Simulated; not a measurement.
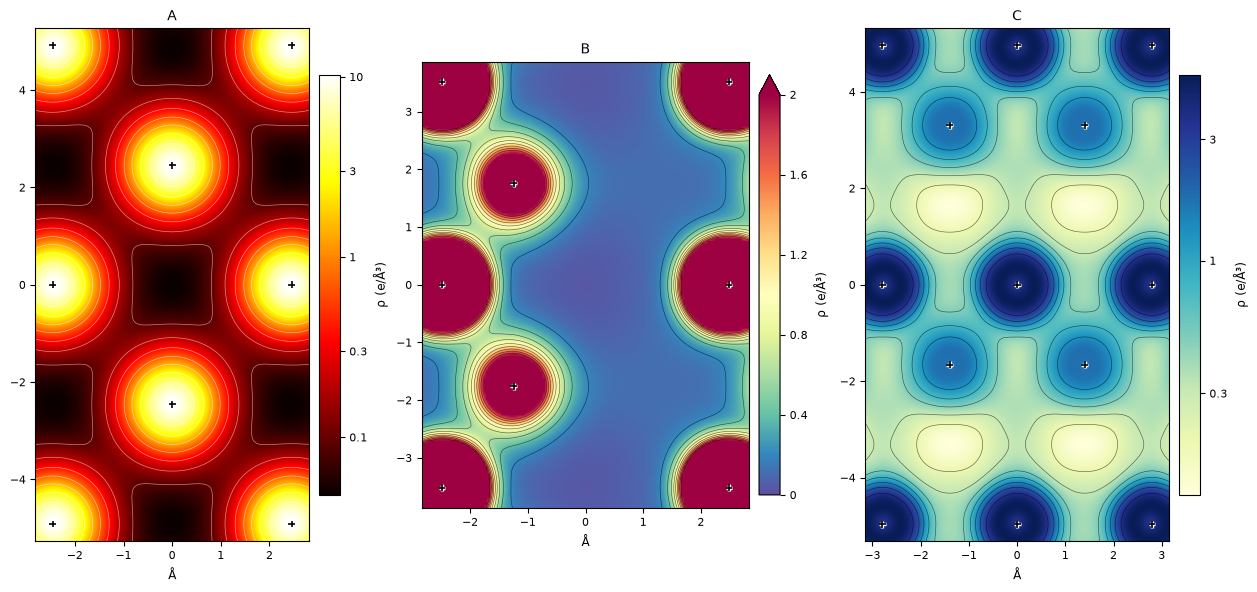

The valence charge density (pseudo) of 3 systems, each on a plane through atoms (crosses mark nuclei in the plane).

Level of theory: Kohn-Sham DFT of a periodic cell, PBEsol, built-in PAW.

System 1: HfN, the (011) plane of the conventional cell. Space group F-43m; a cell that goes back to a database of computed crystals (as listed there, or changed since), not necessarily the ambient phase; computed pressure about −12 GPa in this cell.

System 2: Pb, the (010) plane of the conventional cell. Space group Fm-3m.

System 3: WC, the (110) plane of the conventional cell. Space group P-6m2; computed pressure about 14 GPa in this cell.

```
W C
1.0
     2.86722    0.00000    0.00000
    -1.43361    2.48308    0.00000
     0.00000    0.00000    2.79826
W C
1 1
Direct
  0.00000 0.00000 0.00000
  0.66667 0.33333 0.50000
```

**Which map belongs to which system?**

Panel A is system 2, Pb: the plane holds Pb. Pb–Pb (3.48 Å): the density is about 0.12 e/Å³ at the midpoint. Panel B is system 1, HfN: the plane holds Hf and N. Hf–N (2.15 Å): the density is about 0.7 e/Å³ at the midpoint. Panel C is system 3, WC: the plane holds W and C. W–C (2.17 Å): the density is about 0.71 e/Å³ at the midpoint.

Run times: 3 timed runs behind this (PBEsol single point) took 2.1 to 4.6 s of wall time each, on one thread of Intel Xeon at 2.3 GHz. Launch command: `dft run input.yaml --threads 1 --pin off --max-ram 3584MiB --backend cpu --events-out ev --progress --plain --runs-dir out`. The hosts were shared, so the times are rough. The program was a development build.
